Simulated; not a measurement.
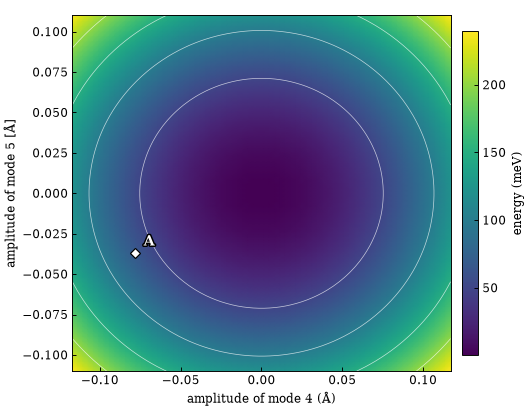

AlGaN₂ (P3m1, No. 156; 8 atoms in the cell). The energy is mapped over two normal modes frozen in (zone-centre modes of the 8-atom cell of this scan, which folds in the wave vector (0, 1/2, 1/2) of the primitive cell). Coordinates scanned: (1) amplitude of mode 4 (176 cm⁻¹), largest displacement; (2) amplitude of mode 5 (182 cm⁻¹), largest displacement. Nothing is relaxed (the cell and all other modes fixed). The grid has 7 × 7 points; 16 points were computed and 33 follow by symmetry. Points are written as (first, second). Energies are in meV per cell, from the lowest grid point. Level of theory: DFT LDA, scalar-relativistic, plane waves, PAW. Settings: cutoff 520 eV, k-mesh 8×8×8, gaussian smearing 0.05 eV, no spin polarisation.

Drawn: a smooth colour map with a few white contour lines, the point A. Between grid points the surface is interpolated.

### Is A at rest? If not, where is it pushed?

A, at (−0.078 Å, −0.037 Å), is not a stationary point. The computed force is 1400 meV for each Å towards larger values of the first coordinate and 720 meV for each Å towards larger values of the second coordinate.

PAW datasets: the set soft_1.

Cost: the run behind this (8 atoms in its input) took 22 min of wall time on 2 threads of Arm Neoverse N1. Launch command: `dft run input.yaml --threads 2 --pin off --max-ram 4096MiB --backend cpu --events-out ev --progress --plain --runs-dir out`. The host was shared with other jobs. The program was a development build.
